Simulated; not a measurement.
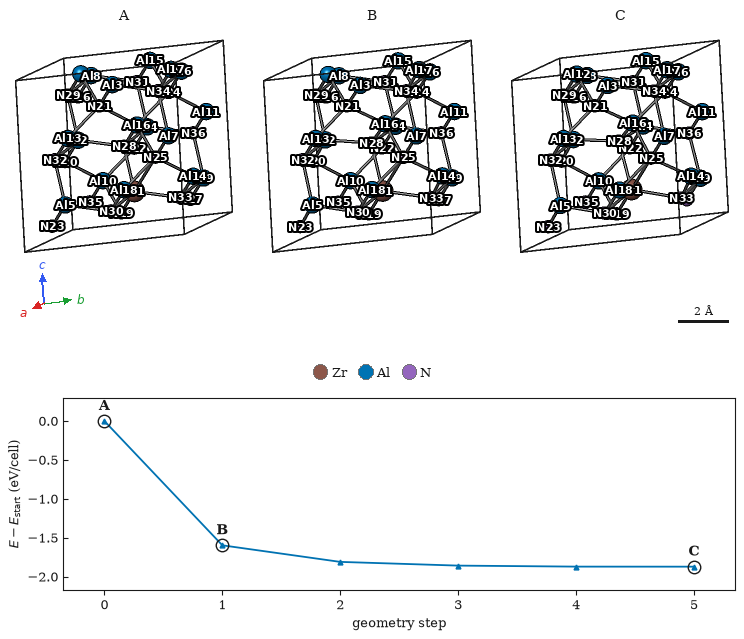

Frames of a relaxation of a defect cell of composition ZrAl17N18, marked on the history of the run. Style: ball-and-stick. Shown: the cell of the calculation (origin shifted), slightly off an axis.

These are results of DFT PBEsol, scalar-relativistic, plane waves, PAW, not measurements. (plane-wave cutoff 420 eV; k-point mesh 2 × 2 × 2; occupations gaussian; smearing width 0.02 eV; mesh shifted by (0.5, 0.5, 0.5); collinear spin; atoms relaxed in a fixed cell; force threshold 0.03 eV/Å; at most 40 steps)

### What happens along the run?

The energy falls by 1.871 eV per cell of the calculation in 5 geometry steps. The largest force component goes from 4.7 to 0.018 eV/Å. The largest moves, 0.22 Å, are those of N28, N30 and N33. N28 goes roughly along [−1 −1 3]. By element the largest moves are N 0.22 Å, Zr 0.17 Å, Al 0.08 Å. The cell stays as it was. Some distances before and after: Zr1–N19 1.904 → 2.177 Å, Zr1–N25 3.080 → 2.815 Å, Zr1–N28 1.892 → 2.059 Å, Al7–N25 1.904 → 1.952 Å. Bond angles that change, for instance: Zr1–N28–Al16 108.1° → 99.6°, N30–Al5–N35 110.8° → 104.8°, Al2–N28–Al16 108.1° → 113.2°. Cost: 36 s on 8 threads of Arm Neoverse V1, with other jobs on the host, peak memory 1.1 GiB. From step 0 to 1: N atoms move most (0.14 Å), energy −1.596 eV per cell of the calculation. From step 1 to 5: Zr1 moves most (0.13 Å), energy −0.274 eV per cell of the calculation.

```
step  E − E(0), meV/atom  largest force component, eV/Å
   0                0.00                         4.7106
   1              -44.34                         1.4100
   2              -50.26                         0.4754
   3              -51.59                         0.2208
   4              -51.95                         0.0544
   5              -51.97                         0.0177
```

Limits of the set-up: the k-point mesh may be coarse for a cell with partly filled bands; the periodic images lie only 7.3 Å apart, so the values are limited by the cell's size.
